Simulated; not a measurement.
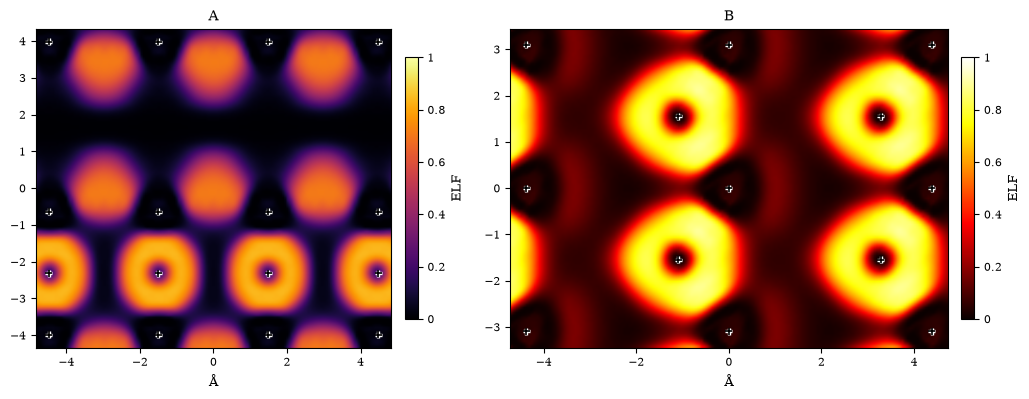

The electron localisation function of 2 systems, each on a plane through atoms (crosses mark nuclei in the plane).

Method: DFT PBEsol, scalar-relativistic, plane waves, PAW.

System 1: Al₂O₃, the (100) plane of the conventional cell. Space group P-3m1; a cell that goes back to a database of computed crystals (as listed there, or changed since), not necessarily the ambient phase.

System 2: AlN, the (110) plane of the conventional cell. Space group F-43m; a cell that goes back to a database of computed crystals (as listed there, or changed since), not necessarily the ambient phase.

### Which map belongs to which system?

Panel A is system 1, Al₂O₃: the plane holds Al and O. Al–O (1.67 Å): the ELF peaks at about 0.85 in the valence shell of O, 0.6 Å from its nucleus, and is about 0.80 at the midpoint. Panel B is system 2, AlN: the plane holds Al and N. Al–N (1.90 Å): the ELF peaks at about 0.90 between the atoms; a polar covalent bond.

Run times: of two timed runs behind this (PBEsol cell relaxation; inputs of 2 to 5 atoms), the shorter took 0.61 s of wall time and the longer 68 s, on 1 to 4 threads of AMD EPYC 9R45 (Zen 5) or Arm Neoverse V2. The hosts were shared, and the program was a development build.
